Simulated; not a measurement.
# SiO2: rattled cells

Aim: for SiO2, see what random moves of the atoms cost.

The COD cell was measured well above room temperature, so it is larger than a cold one.

Program: an electronic-structure code. Level of theory: DFT PBE, scalar-relativistic, plane waves, PAW. These are calculated values, not measurements.

1 further run of the same task is left out (set aside as unsound or not needed). Runs told in other sessions of the task aren't counted.

## 1. The structure to begin with

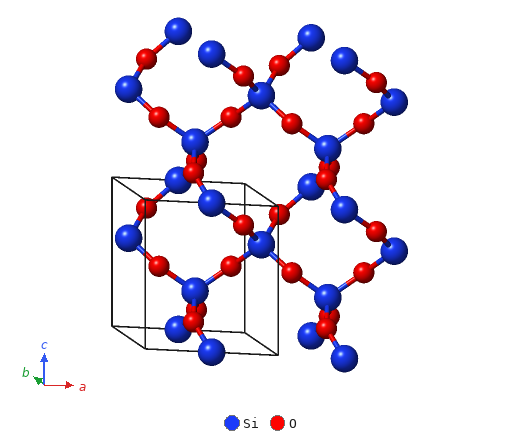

The starting structure, seen slightly off an axis (silicon blue, oxygen red). 2×1×2 cells are drawn. Atoms on the faces are drawn again on the opposite ones.

As a file:

```cif
data_structure
_symmetry_space_group_name_H-M 'P6_222'
_symmetry_Int_Tables_number 180
_cell_length_a 5.1049
_cell_length_b 5.1049
_cell_length_c 5.5847
_cell_angle_alpha 90.000
_cell_angle_beta 90.000
_cell_angle_gamma 120.000
_cell_volume 126.04
loop_
_atom_site_label
_atom_site_type_symbol
_atom_site_symmetry_multiplicity
_atom_site_Wyckoff_symbol
_atom_site_fract_x
_atom_site_fract_y
_atom_site_fract_z
_atom_site_occupancy
Si1 Si 3 c 0.50000 0.00000 0.00000 1
O1 O 6 j 0.41593 0.20796 0.16667 1
```

It is the result of an earlier relaxation at this level (volume 14.00 Å³/atom; gap on the mesh: 5.55 eV).

## 2. Zero of energy

Reference values: F = -5322.1924 eV; pressure 0.03 GPa; largest force 0.003 eV/Å; gap on the mesh 5.55 eV. It was computed beforehand with the settings of the runs below.

## 3. The scan: rattled cells

All atoms are moved at random with no net shift, in some cells together with a random strain.

## 4. rms move = 0.060 Å

input.yaml reads:

```yaml
crystal:
  lattice:
    - [5.0905471626, -0.073264279, -0.0491828644]
    - [-2.6087223081, 4.4521723169, 0.0001310014]
    - [-0.0538053758, -0.0308990638, 5.6015726687]
  atoms:
    - { symbol: Si, position: [0.5016998647, 0.0020189181, -0.0013135495] }
    - { symbol: Si, position: [0.4848875356, 0.4990716779, 0.3301379776] }
    - { symbol: Si, position: [0.0044675209, 0.4968956388, 0.6747590785] }
    - { symbol: O, position: [0.4136909687, 0.2127772111, 0.1659599268] }
    - { symbol: O, position: [0.217174664, 0.4212761308, 0.5074304516] }
    - { symbol: O, position: [0.784024444, 0.1867006209, 0.8334638966] }
    - { symbol: O, position: [0.5853901542, 0.7975305155, 0.1665122244] }
    - { symbol: O, position: [0.7891908468, 0.5900439616, 0.501409364] }
    - { symbol: O, position: [0.219474001, 0.7936853253, 0.82164063] }
basis:
  ecutwfc: 420
kpoints:
  mp_grid: { grid: [6, 6, 4] }
hamiltonian:
  xc: pbe
scf:
  occupations: { method: gaussian, width: 0.05 }
output:
  forces: true
  stress: true
  eigenvalues: true
```

Launch:

```console
> dft run input.yaml --threads 2 --pin off --max-ram 5120MiB --backend cpu --events-out ev --progress --plain --runs-dir out
```

Standard output (excerpt; [...] marks lines left out):

```text
Warning: RAYON_NUM_THREADS=2 ignored (pool sized by the plan → 2); use --threads N
[...]
Pseudopotentials: kind: paw
Pseudopotential: Si, paw, valence charge 4, recommended cutoff 420 eV (normal), Si.paw
Pseudopotential: O, paw, valence charge 6, recommended cutoff 420 eV (normal), O.paw
Functional definition: PBE
[...]
Crystal: 9 atoms, lattice volume = 125.868 Å³
Basis set: ecut = 420 eV, 2497 PW (Γ), exchange–correlation on 72×72×80 points (8 copies of the dense FFT grid, shifted against one another)
Bands: 33, of which v1, the nominal top of the filled ones, is band 24 counted from 1 (23 counted from 0)
Symmetry: 1 space group operations
Space group: P1 (ITA 1), of the structure as read, at distance tolerance 5.0e-5 Å
k-points: 76 of 144 (time reversal used)
[...]
SCF iter   1: F=—  HF=-5321.729115 eV  |F-HF|=—  |Δ(HF+E_count)|=         —  Δρ=1.77e-3  dr2=2.43e-3  ethr=1.77e-3  ⟨swp⟩=6.6  Hψ=13656  notcnv=0  defer=75
[...]
SCF iter   7: F=-5321.731813 eV  HF=-5321.731813 eV  |F-HF|=1.18e-8  |Δ(HF+E_count)|=   5.18e-8  Δρ=2.32e-6  dr2=8.13e-9  ethr=2.08e-10  ⟨swp⟩=9.2  Hψ=10750  notcnv=0
[...]
SCF converged after 7 iterations
Free energy (F): -5321.731813 eV
[...]
E sigma→0 (E₀):  -5321.731813 eV
Fermi energy:    4.492710 eV
[...]
--- Forces (eV/Å), atoms counted from 1 ---
  atom   1  Si    -0.98857552     0.11307483     2.08126421
  atom   2  Si     2.28884004     0.94101831     0.15721945
  atom   3  Si    -2.01001201    -1.57483872    -2.28048815
  atom   4  O      0.55240771    -1.04758637    -1.15736753
  atom   5  O     -1.74331937    -0.51185052     0.78567036
  atom   6  O      1.49139030     2.69737721    -1.58501696
  atom   7  O     -0.30293679    -0.39982085     0.32449026
  atom   8  O      1.23655922    -0.72896651     0.74302322
[...]
--- Stress (GPa, compression-positive) ---
       -0.148979       5.520550      -1.536116
        5.520551       1.535800       2.460573
       -1.536121       2.460577       0.768579
  P = ⅓ Tr σ = 0.7185 GPa (7.185 kbar)
--- Band table (eV; the first three rows and the last of 76) ---
[...]
```

It took 14 s on 2 threads of Arm Neoverse V1, shared host; peak memory 0.48 GiB.

## 5. Variant: ecutwfc 250 eV, preconditioner kerker_dos

input.yaml, as its differences from that of step 4:

```diff
@@ -16,3 +16,3 @@
 basis:
-  ecutwfc: 420
+  ecutwfc: "250 eV"
 kpoints:
@@ -23,5 +23,6 @@
   occupations: { method: gaussian, width: 0.05 }
+  mixing: { preconditioner: kerker_dos }
 output:
   forces: true
+  eigenvalues: true
   stress: true
-  eigenvalues: true
```

Launch:

```console
> dft run input.yaml --threads 2 --pin off --max-ram 5120MiB --backend cpu --events-out ev --progress --plain --runs-dir out
```

Standard output:

```text
Warning: basis.ecutwfc = 250 eV is below the records' recommended 420 eV, and the density's cutoff is lower with it unless basis.ecutrho_ratio is high enough to keep the records' density cutoff: compare with a run at a higher cutoff
Warning: RAYON_NUM_THREADS=2 ignored (pool sized by the plan → 2); use --threads N
Engine: dft, aarch64-unknown-linux-gnu
[... 4 set-up lines as earlier in the session ...]
  parameter kappa = 0.804
  parameter beta = 0.06672455060314922
  exchange = pbe_x(kappa = kappa, mu = beta*pi^2/3)
  correlation = pbe_c(beta = beta)
Crystal: 9 atoms, lattice volume = 125.868 Å³
Basis set: ecut = 250 eV, 1143 PW (Γ), exchange–correlation on 54×54×60 points (8 copies of the dense FFT grid, shifted against one another)
Bands: 33, of which v1, the nominal top of the filled ones, is band 24 counted from 1 (23 counted from 0)
[... 2 set-up lines as earlier in the session ...]
k-points: 76 of 144 (time reversal used)
Non-local potential: Si, projectors of the file, l = 0: 2, l = 1: 2, l = 2: 2
Non-local potential: O, projectors of the file, l = 0: 2, l = 1: 2, l = 2: 1
PAW form: soft (Blöchl's): semilocal exchange-correlation on the pseudo side does not see the compensation charge
PAW one-centre angular grid: Si, 110 points (default); XC on 64 Gauss nodes
PAW one-centre angular grid: O, 110 points (default); XC on 64 Gauss nodes
Initial density: superposition of atomic densities (neutral atoms: chi_scale 0, normalization atom), corrected by the library's trained network
Initial wavefunctions: pseudopotential atomic-orbital guess
Functional: x = pbe(κ = 0.804, μ = 0.2195149727645171), c = pbe(β = 0.06672455060314922)
SCF iter   1: F=—  HF=-5310.673675 eV  |F-HF|=—  |Δ(HF+E_count)|=         —  Δρ=5.19e-2  dr2=1.08e0  ethr=1.77e-3  ⟨swp⟩=6.3  Hψ=12664  notcnv=0  defer=46
SCF iter   2: F=—  HF=-5310.422404 eV  |F-HF|=—  |Δ(HF+E_count)|=   2.51e-1  Δρ=1.83e-2  dr2=1.98e-1  ethr=1.77e-3  ⟨swp⟩=2.9  Hψ=5547  notcnv=0  defer=158
SCF iter   3: F=—  HF=-5310.408890 eV  |F-HF|=—  |Δ(HF+E_count)|=   1.35e-2  Δρ=9.92e-3  dr2=2.15e-2  ethr=4.13e-4  ⟨swp⟩=2.0  Hψ=4244  notcnv=0  defer=82
automatic band count: iteration 3 solves 32 bands in place of 33: the levels show a gap, and the empty bands left out lie too high to hold charge; the band table lists the bands solved (type scf.n_extra_bands for more)
SCF iter   4: F=—  HF=-5310.420387 eV  |F-HF|=—  |Δ(HF+E_count)|=   1.15e-2  Δρ=2.15e-3  dr2=2.18e-3  ethr=4.47e-5  ⟨swp⟩=2.1  Hψ=3953  notcnv=0  defer=82
SCF iter   5: F=—  HF=-5310.420629 eV  |F-HF|=—  |Δ(HF+E_count)|=   2.42e-4  Δρ=4.01e-4  dr2=7.20e-5  ethr=4.54e-6  ⟨swp⟩=2.0  Hψ=3678  notcnv=0  defer=82
SCF iter   6: F=—  HF=-5310.420337 eV  |F-HF|=—  |Δ(HF+E_count)|=   2.92e-4  Δρ=1.26e-4  dr2=7.92e-6  ethr=1.50e-7  ⟨swp⟩=2.3  Hψ=3919  notcnv=0  defer=82
SCF iter   7: F=—  HF=-5310.420347 eV  |F-HF|=—  |Δ(HF+E_count)|=   9.46e-6  Δρ=4.64e-5  dr2=2.31e-6  ethr=1.65e-8  ⟨swp⟩=2.1  Hψ=3766  notcnv=0  defer=82
SCF iter   8: F=-5310.420346 eV  HF=-5310.420346 eV  |F-HF|=9.97e-9  |Δ(HF+E_count)|=   5.18e-7  Δρ=5.88e-6  dr2=2.65e-8  ethr=2.08e-10  ⟨swp⟩=9.6  Hψ=12647  notcnv=0
SCF 1 converged in 8 iterations: F = -5310.420346 eV  dr2 = 2.65e-8
SCF converged after 8 iterations
Free energy (F): -5310.420346 eV
Harris-Foulkes:  -5310.420346 eV  (|F-HF|=9.97e-9)
Internal energy: -5310.420346 eV  (E = F + TS)
E sigma→0 (E₀):  -5310.420346 eV
Fermi energy:    4.394864 eV
--- Per-component energies (eV) ---
  E_band       = -252.886078
  E_kinetic    = 1247.710828
  E_local      = -3169.314730  (includes V_loc(G=0)·N_el)
  E_nonlocal   = 318.086771
  E_hartree    = 1145.802383
  E_xc         = -625.043529
  E_vxc        = -727.049926  (∫ρ·V_xc dr)
  E_paw        = -2478.655899  (= ΣΔE_a)
  E_vpaw       = -214.007459  (= ΣTr[D̂ρ^β])
  E_aug_tail   = 0.084121  (compensation charges beyond the density's cutoff)
  E_ewald      = -1749.090291
  E_smearing   = -0.000000  (= −TS)
  E_closure    = -0.000000  (closes the sum)
  Σ components = -5310.420346   (vs F -5310.420346, Δ=0.00e0)
--- Forces (eV/Å), atoms counted from 1 ---
  atom   1  Si    -0.96597169     0.14393667     2.02481787
  atom   2  Si     2.17400325     0.88178785     0.15436382
  atom   3  Si    -1.99027819    -1.49731593    -2.19383374
  atom   4  O      0.41856686    -1.15599529    -1.17826197
  atom   5  O     -1.74281297    -0.69502374     0.70988764
  atom   6  O      1.62562266     2.70099866    -1.60648104
  atom   7  O     -0.14328450    -0.31717432     0.37919372
  atom   8  O      1.36290980    -0.56389052     0.78947123
  atom   9  O     -0.73870798     0.50273928     0.92083978
  max |Σ_I F_I| component: 6.27e-5 eV/Å
--- Stress (GPa, compression-positive) ---
        1.852630       5.618912      -1.333670
        5.618913       3.341346       2.570420
       -1.333673       2.570423       2.654046
  P = ⅓ Tr σ = 2.6160 GPa (26.160 kbar)
--- Band table (eV; the first three rows and the last of 76) ---
  k-point 0: bands = ["-18.0063", "-16.7513", "-16.4836", "-16.2509", "-15.8667", "-15.3717", "-7.0737", "-6.6245", "-4.1794", "-3.7773", "-3.5623", "-3.2769", "-1.3143", "-1.2504", "-0.9653", "-0.8466", "-0.1382", "-0.0925", "0.0766", "0.5286", "0.8253", "1.1360", "1.3379", "1.6654", "6.9223", "10.2952", "10.3114", "10.6215", "10.9253", "11.3926", "12.4755", "13.5885"]
  k-point 1: bands = ["-17.9182", "-17.0838", "-16.3165", "-16.1731", "-15.8647", "-15.3459", "-7.6871", "-5.7450", "-4.2103", "-4.0442", "-3.7133", "-3.0033", "-1.2994", "-1.1358", "-0.8503", "-0.7261", "-0.2912", "-0.2233", "-0.0561", "0.1834", "0.7347", "1.2311", "1.5096", "1.7888", "7.4779", "9.9633", "10.1449", "10.6339", "11.3888", "11.7763", "12.1908", "13.3964"]
  k-point 2: bands = ["-17.7739", "-17.3580", "-16.2950", "-16.0708", "-15.8639", "-15.3167", "-7.9881", "-4.8627", "-4.6116", "-4.2290", "-3.8672", "-2.7882", "-1.2547", "-0.9751", "-0.7391", "-0.5726", "-0.4993", "-0.3979", "-0.3055", "0.0316", "0.5723", "1.3742", "1.5994", "1.8564", "8.6436", "8.9119", "9.9859", "11.0504", "11.4402", "12.0601", "12.5495", "12.8287"]
  k-point 75: bands = ["-17.7370", "-17.0058", "-16.3837", "-16.2577", "-16.0355", "-15.4370", "-7.0222", "-5.7044", "-4.7474", "-3.8526", "-3.6354", "-3.0861", "-1.5517", "-1.4577", "-0.8071", "-0.6520", "-0.5108", "0.1878", "0.4394", "0.5266", "0.7627", "1.0045", "1.1808", "1.2494", "9.5623", "10.1660", "10.6799", "11.1484", "11.2743", "11.6388", "11.8692", "12.3763"]
```

It took 8.1 s on 2 threads of Arm Neoverse V1, shared host; peak memory 0.35 GiB.

| run | ending | energy change | pressure (GPa) | gap (eV) | force (eV/Å) | cycles | time |
| --- | --- | --- | --- | --- | --- | --- | --- |
| step 4 | converged | 0 | 0.7 | 5.22 | 3.47 | 7 | 14 s |
| variant | converged | +1.26 eV/atom | 2.6 | 5.05 | 3.54 | 8 | 8.1 s |

Changing the cutoff and mixing moves the energy by +1.26 eV/atom, and the pressure goes from 0.7 to 2.6 GPa, the gap on the mesh goes from 5.22 to 5.05 eV and the largest force goes from 3.47 to 3.54 eV/Å. Mixing only sets the path, so the shift comes from the other change. The lower cutoff gives the higher energy: the smaller basis describes the state less well. The log warns that the cutoff is under what these potentials recommend, so the shift is basis error. Cost: 8 SCF cycles against 7, 8.1 s against 14 s. These settings are too coarse to quote as the system's properties.

## 6. rms move = 0.224 Å

input.yaml reads:

```yaml
crystal:
  lattice:
    - [5.0977980049, -0.0474064152, 0.0345265115]
    - [-2.5899541623, 4.3955297015, -0.0619703746]
    - [0.0377715277, -0.0564752162, 5.5977398126]
  atoms:
    - { symbol: Si, position: [0.4709867357, 0.0357033919, -0.0414742936] }
    - { symbol: Si, position: [0.5078306888, 0.5100044152, 0.329573487] }
    - { symbol: Si, position: [-0.015008688, 0.4897020908, 0.6720298883] }
    - { symbol: O, position: [0.3961585858, 0.1940157654, 0.1917432257] }
    - { symbol: O, position: [0.225048101, 0.4315226949, 0.4592291706] }
    - { symbol: O, position: [0.8178066234, 0.2293357028, 0.8839280739] }
    - { symbol: O, position: [0.5789700608, 0.7455855219, 0.1771639086] }
    - { symbol: O, position: [0.7681677224, 0.5481258465, 0.4830771146] }
    - { symbol: O, position: [0.2500401701, 0.8160045707, 0.8447294248] }
basis:
  ecutwfc: 420
kpoints:
  mp_grid: { grid: [6, 6, 4] }
hamiltonian:
  xc: pbe
scf:
  occupations: { method: gaussian, width: 0.05 }
output:
  forces: true
  stress: true
  eigenvalues: true
```

Launch:

```console
> dft run input.yaml --threads 2 --pin off --max-ram 5120MiB --backend cpu --events-out ev --progress --plain --runs-dir out
```

Standard output (excerpt; [...] marks lines left out):

```text
Warning: RAYON_NUM_THREADS=2 ignored (pool sized by the plan → 2); use --threads N
[...]
[... 4 set-up lines as earlier in the session ...]
[...]
Crystal: 9 atoms, lattice volume = 124.726 Å³
Basis set: ecut = 420 eV, 2473 PW (Γ), exchange–correlation on 72×72×80 points (8 copies of the dense FFT grid, shifted against one another)
Bands: 33, of which v1, the nominal top of the filled ones, is band 24 counted from 1 (23 counted from 0)
[... 2 set-up lines as earlier in the session ...]
k-points: 76 of 144 (time reversal used)
[...]
SCF iter   8: F=-5312.415466 eV  HF=-5312.415466 eV  |F-HF|=2.08e-8  |Δ(HF+E_count)|=   1.30e-7  Δρ=7.50e-6  dr2=5.56e-8  ethr=2.08e-10  ⟨swp⟩=10.6  Hψ=11487  notcnv=0
[...]
SCF converged after 8 iterations
Free energy (F): -5312.415466 eV
[...]
E sigma→0 (E₀):  -5312.415466 eV
Fermi energy:    4.571631 eV
[...]
--- Forces (eV/Å), atoms counted from 1 ---
  atom   1  Si    13.04494117    20.00440487    21.53927516
  atom   2  Si     3.22388071    -7.31721528     1.70265316
  atom   3  Si     2.25153016     0.77855734    -3.43126750
  atom   4  O      1.67283129    -3.77598297    -3.97352684
  atom   5  O    -10.69822477    -1.84308483     9.19643743
  atom   6  O      1.34000491     2.52979993    -2.94443540
  atom   7  O     -3.21355943    13.21308600   -11.07340130
  atom   8  O      7.02437166     0.48354980     6.66147428
[...]
--- Stress (GPa, compression-positive) ---
       22.357579      22.042878      10.236076
       22.042892      46.186744       6.458263
       10.236094       6.458284      18.650967
  P = ⅓ Tr σ = 29.0651 GPa (290.651 kbar)
--- Band table (eV; the first three rows and the last of 76) ---
[...]
```

Run time: 15 s. Hardware: 2 threads of Arm Neoverse V1, shared host; peak memory 0.48 GiB.

(Continued in part 2 of 2.)
